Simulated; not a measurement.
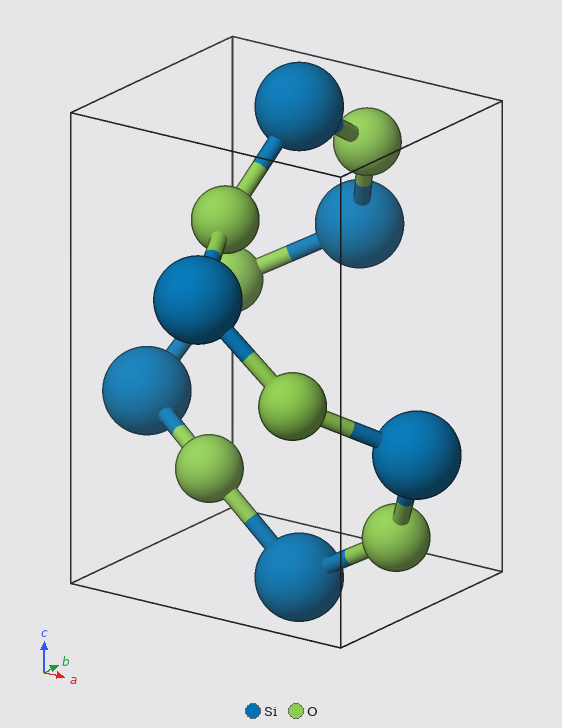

An orthographic ball-and-stick view of the structure, slightly off an axis. The wireframe shows the conventional unit cell.

Edges and angles: a = 4.953 Å, b = 4.953 Å, c = 5.444 Å, α = 90.00°, β = 90.00°, γ = 120.00°.

**Read off the composition.**

SiO₂. The cell holds 3 Si, 6 O, counting shared atoms by their share.

**Space group?**

P3_221 (No. 154), with Si on 3a and O on 6c.

**To which atoms is each O bonded?**

Each O has two Si in a bent arrangement at about 1.6 Å.

**In how many dimensions do the bonds extend?**

The bonds build a three-dimensional framework.

Origin of the cell: a measured structure from the Crystallography Open Database. Relaxation method: unnamed code, DFT PBEsol, scalar-relativistic, plane waves, PAW.

Time and hardware: the PBEsol cell relaxation behind this (9 atoms in its input) needed 68 s on 2 threads of Arm Neoverse V1, with a peak memory of 0.39 GiB. The host was shared, so the time is rough. The program was a development build.
